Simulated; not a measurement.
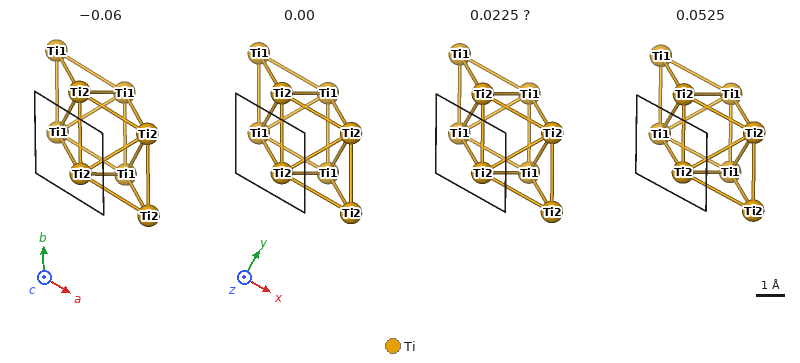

A crystal of Ti (P6_3/mmc): the cell is strained in shear in the xy plane, with the atoms kept at their fractional coordinates. x, y and z are the Cartesian axes of the input. The picture is a ball-and-stick view of the cell of the calculation, repeated 2 × 2 × 1 with one cell outlined, seen along the c axis.

Computed with DFT PBEsol, scalar-relativistic, plane waves, PAW. Set-up: plane-wave cutoff 420 eV; k-point mesh 18 × 18 × 10; occupations gaussian; smearing width 0.15 eV; no spin polarisation. Energies (free energies at the smearing named) are counted from the cell as listed in its source, which wasn't relaxed.

```
engineering shear strain  energy change (meV/atom)
                 −0.0600                      11.3
                 −0.0300                       2.9
                  0.0000                       0.0
                  0.0075                       0.2
                  0.0150                       0.7
                  0.0225                         ?
                  0.0375                       4.5
                  0.0450                       6.4
                  0.0525                       8.7
```

### Estimate the missing energy from the other rows, and compare with the calculation.

A straight line between the two neighbours gives 2.0 meV/atom. A cubic through the four nearest rows (0.0075, 0.0150, 0.0375, 0.0450) gives, with Lagrange weights, (−0.3000)(0.2) + (1.0000)(0.7) + (0.5000)(4.5) + (−0.2000)(6.4) = 1.6 meV/atom. The calculation gives 1.6 meV/atom, so the cubic is right to the digits shown and the straight line 0.4 meV/atom too high, as the curve bends upwards here.

The whole profile:

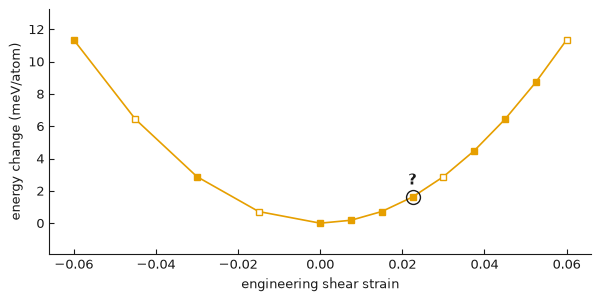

Cost: 9 of the runs behind this (PBEsol single point; inputs of 2 atoms) took 2.8 to 66 s of wall time each (median 54 s), on one thread of AMD EPYC 9R45 (Zen 5) or Intel Xeon at 2.5 GHz (Skylake/Cascade Lake). Launch command: `dft run input.yaml --threads 1 --pin off --max-ram 2560MiB --backend cpu --events-out ev --progress --plain --runs-dir out`. The hosts were shared, so the times are rough. The program was a development build.
